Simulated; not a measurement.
# Single-point calculation, with input and output: PrBi

PrBi (Fm-3m, 4 atoms in the cell), set up with DFT, PBE, all-electron datasets made for the crystal.

The structure derives from an entry of the Crystallography Open Database.

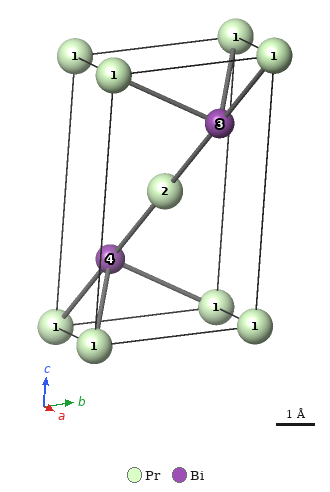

Figure 1. The structure as given in the input (ball-and-stick view of the reduced cell, seen slightly off an axis; atoms are numbered from 1 in the order of the input). Near neighbours in the crystal (not all of them lie inside the picture): Pr has 6 Bi at 3.22 Å; Bi has 6 Pr at 3.22 Å.

**Outcome**

```json
{"quantity": "outcome", "value": "refused by the program"}
{"quantity": "space group (tolerance 0.01 Å)", "value": "Fm-3m (225)"}
{"quantity": "hardware", "value": "2 threads of Arm Neoverse V1, 24 GiB of memory available, shared host"}
```

Settings chosen away from the usual ones: scf.n_extra_bands = 1, accuracy = "high". The program refused the input: “hamiltonian.pseudopotentials.datasets: crystal, beside a feature not held to (accuracy, as the run sets its own cutoffs) — the datasets of this kind: all_electron run are made for its crystal, and no such run has been held to what stands beside, or a reason given rules it out …”

**Input**
```yaml
crystal:
  lattice:
    - [0.0, 3.224, 3.224]
    - [-3.224, 3.224, 0.0]
    - [-3.224, -3.224, 6.448]
  atoms:
    - { symbol: Pr, position: [0.0, 0.0, 0.0], spin: 2.0 }
    - { symbol: Pr, position: [0.0, 0.5, 0.5], spin: 2.0 }
    - { symbol: Bi, position: [0.5, 0.25, 0.75] }
    - { symbol: Bi, position: [0.5, 0.75, 0.25] }
magnetization:
  spin_polarized: true
kpoints:
  mp_grid: { grid: [7, 7, 7] }
scf:
  occupations: { method: fermi_dirac, width: 0.05 }
  n_extra_bands: 1
hamiltonian:
  xc: pbe
  pseudopotentials: { kind: all_electron, datasets: crystal }
output:
  forces: true
  stress: true
  eigenvalues: true
accuracy: high
```

Run as:
```bash
dft run input.yaml --threads 2 --pin off --max-ram 6144MiB --backend cpu --events-out ev --progress --plain --runs-dir out
```

**Output**
```
Error: hamiltonian.pseudopotentials.datasets: crystal, beside a feature not held to (accuracy, as the run sets its own cutoffs) — the datasets of this kind: all_electron run are made for its crystal, and no such run has been held to what stands beside, or a reason given rules it out; change each as told or leave it out, or set another kind (and leave the keys of all_electron out)
```

Cost: the run behind this (4 atoms in its input) lasted 0.04 s of wall time on 2 threads of Arm Neoverse V1. The machine was shared, so the time is rough. The program was a development build.
